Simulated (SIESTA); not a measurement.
# Energy of Cu₃Ge along an even scaling of the cell

System: Cu₃Ge (4 atoms in the cell).
Method: Kohn-Sham DFT of a periodic cell, PBEsol, PseudoDojo 0.4 standard, converted to PSML, no spin polarisation (SIESTA 5.4.2).

The 7 runs differ only in the geometry, by an even scaling of the cell at fixed fractional positions. The structure derives from a Materials Project entry.

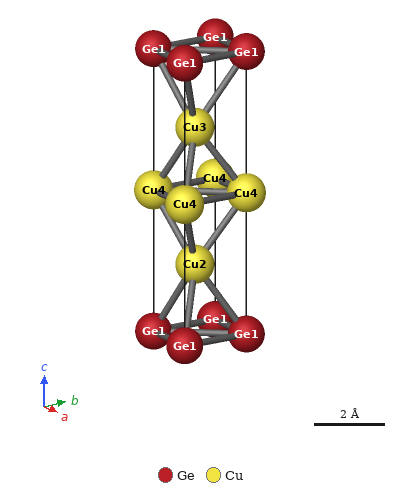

Figure 1. The structure of run 4 (ball-and-stick view of the cell of the calculation, seen slightly off an axis; atoms are numbered from 1 in the order of the input). An atom can appear more than once, as a periodic image.

## Input of run 4
```
SystemName                      Cu3Ge
SystemLabel                     Cu3Ge
NumberOfSpecies                 2
NumberOfAtoms                   4
%block ChemicalSpeciesLabel
  1  32 Ge
  2  29 Cu
%endblock ChemicalSpeciesLabel

LatticeConstant                 1.0 Ang
%block LatticeVectors
     2.7283738311     0.0000000000     0.0000000000
    -1.3641869156     2.3628410488     0.0000000000
     0.0000000000     0.0000000000     8.2694850000
%endblock LatticeVectors
AtomicCoordinatesFormat         Fractional
%block AtomicCoordinatesAndAtomicSpecies
     0.0000000000     0.0000000000     0.0000000000  1  Ge
     0.6666666667     0.3333333333     0.2576920000  2  Cu
     0.6666666667     0.3333333333     0.7423080000  2  Cu
     0.0000000000     0.0000000000     0.5000000000  2  Cu
%endblock AtomicCoordinatesAndAtomicSpecies

%block kgrid.MonkhorstPack
   11   0   0  0.0
    0  11   0  0.0
    0   0   4  0.0
%endblock kgrid.MonkhorstPack
XC.Functional                   GGA
XC.Authors                      PBEsol
PAO.BasisSize                   DZP
PAO.EnergyShift                 0.003 Ry
Mesh.Cutoff                     800 Ry
OccupationFunction              FD
ElectronicTemperature           0.05 eV
MaxSCFIterations                120
SCF.MustConverge                false
SCF.Mixer.Method                Pulay
SCF.Mixer.Weight                0.25
SCF.Mixer.History               8
SCF.DM.Tolerance                5.0e-05
SCF.H.Tolerance                 1.0e-03 eV
WriteForces                     true
Charge.Mulliken                 end
%block PAO.Basis
  Ge 4
  n=4 0 2
    5.960 0.000
  n=4 1 2
    8.130 0.000
  n=3 2 2
    3.189 0.000
  n=4 2 1
    8.130
  Cu 5
  n=3 0 2
    2.374 0.000
  n=4 0 2
    7.224 0.000
  n=3 1 2
    2.662 0.000
  n=4 1 1
    7.224
  n=3 2 2
    4.908 0.000
%endblock PAO.Basis
```

Command:
```bash
siesta < Cu3Ge.fdf > Cu3Ge.out 2>&1
```

Run 5 differs from it as follows:
```diff
-     2.7283738311     0.0000000000     0.0000000000
-    -1.3641869156     2.3628410488     0.0000000000
-     0.0000000000     0.0000000000     8.2694850000
+     2.7464430586     0.0000000000     0.0000000000
+    -1.3732215293     2.3784894588     0.0000000000
+     0.0000000000     0.0000000000     8.3242513974
```

## Results, with one run withheld

```csv
run,volume per atom (Å³),"free energy per atom, from the lowest run given (meV)",pressure (GPa)
1,12.528,1.99,2.94
2,12.795,0.00,−0.40
3,13.061,2.97,−3.01
4,13.328,10.25,−5.22
5,13.594,?,?
6,13.861,35.01,−9.42
7,14.127,52.00,−10.89
```

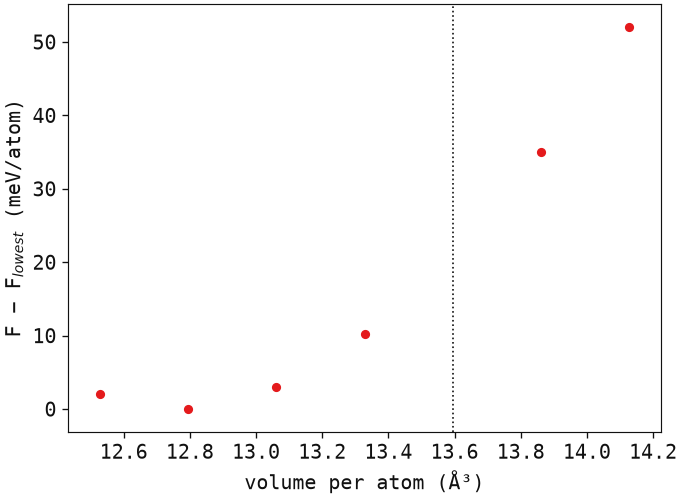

Figure 2. Free energy per atom of the runs given; the dotted line marks run 5.

What should run 5 give?

A cubic polynomial in V^(−2/3) (the Birch–Murnaghan form), fitted to the 6 runs given, misses them by at most 0.09 meV per atom. With x = V^(−2/3) − 0.17847 Å⁻², it reads F = 8.0594 − 3422.4 x + 3.5748e+05 x² + 1.4311e+06 x³ (meV per atom). At run 5 it gives 20.99 meV per atom, and the run itself gives 20.85. The slope of the fit gives a pressure −dF/dV of −7.54 GPa there, and the run prints −7.50 GPa. The fit has its minimum at 12.761 Å³ per atom, where V d²F/dV² gives 141 GPa. Cell shape and fractional positions are held, so this is the stiffness under even scaling; the relaxed bulk modulus wasn't computed.

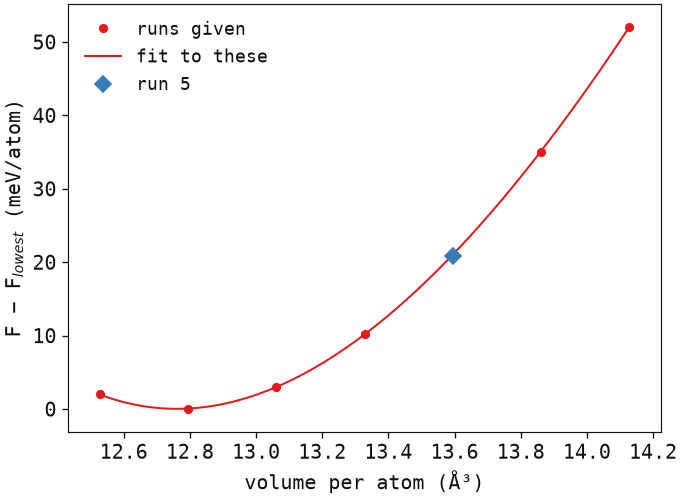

Figure 3. The fit and the withheld run.

## Some lines of the output (run 5)
```
[...]
outcell: Cell volume (Ang**3)        :     54.3772
stepf: Fermi-Dirac step function
siesta: Etot    =    -17810.515132
siesta: FreeEng =    -17810.570662
        iscf     Eharris(eV)        E_KS(eV)     FreeEng(eV)     dDmax    Ef(eV) dHmax(eV)
siesta: E_KS(eV) =           -17891.3914
siesta: E_KS - E_eggbox =    -17891.3914
siesta: Etot    =    -17891.391363
siesta: FreeEng =    -17891.399335
siesta:         Fermi =      -3.277752
siesta: Cell volume =         54.377222 Ang**3
    Orbital volume contribution        =           3.627731 eV
```

Notes: Points of doubt noted for this run: mulliken charges of long orbitals. With a small basis of atomic orbitals these values can differ much from converged plane-wave results.

Timing: 7 timed runs behind this (PBEsol single point; inputs of 4 atoms) took 2.1 to 2.5 min of wall time each (median 2.4 min), on one thread of Arm Neoverse V1. The hosts were shared with other jobs.
